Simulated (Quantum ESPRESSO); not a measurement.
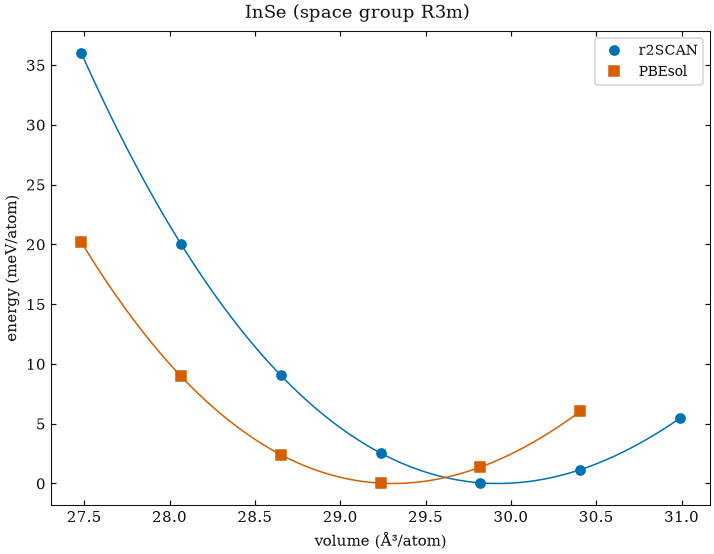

Method: plane-wave DFT, no spin polarisation; energies at scaled volumes of the given cell, shape and fractions fixed, counted from the fit's minimum, third-order Birch-Murnaghan fit (Quantum ESPRESSO 7.5). All runs: no spin polarisation.

- occupations: Fermi–Dirac
- smearing width: 0.05 eV

**Figure.** Energy against volume, with one curve for each functional, for InSe (space group R3m).

Settings that differ: r2SCAN: density cutoff 3810 eV, wave cutoff 952 eV, k mesh 3×3×3, potentials SG15-PBE-1.2; PBEsol: density cutoff 6100 eV, wave cutoff 762 eV, k mesh 8×8×8, potentials GBRV-1.5-PBEsol.

The fitted equilibrium volumes, smallest first, are PBEsol 29.308, r2SCAN 29.925 Å³/atom. The fitted bulk moduli, smallest first, are r2SCAN 49.3, PBEsol 50.4 GPa.

Note: coarse k mesh (r2SCAN); potentials made for another functional (r2SCAN); the atomic fractions, and in a volume scan the shape, are frozen while scaling, which makes layered, chain and framework solids too stiff.

Timing: 11 of the runs behind this (Quantum ESPRESSO; inputs of 4 atoms) took 2.5 to 46 min of wall time each (median 7.5 min), on 2 to 4 MPI ranks of Arm Neoverse V1 or Intel Xeon 6975P-C (Granite Rapids). The hosts were shared with other jobs.
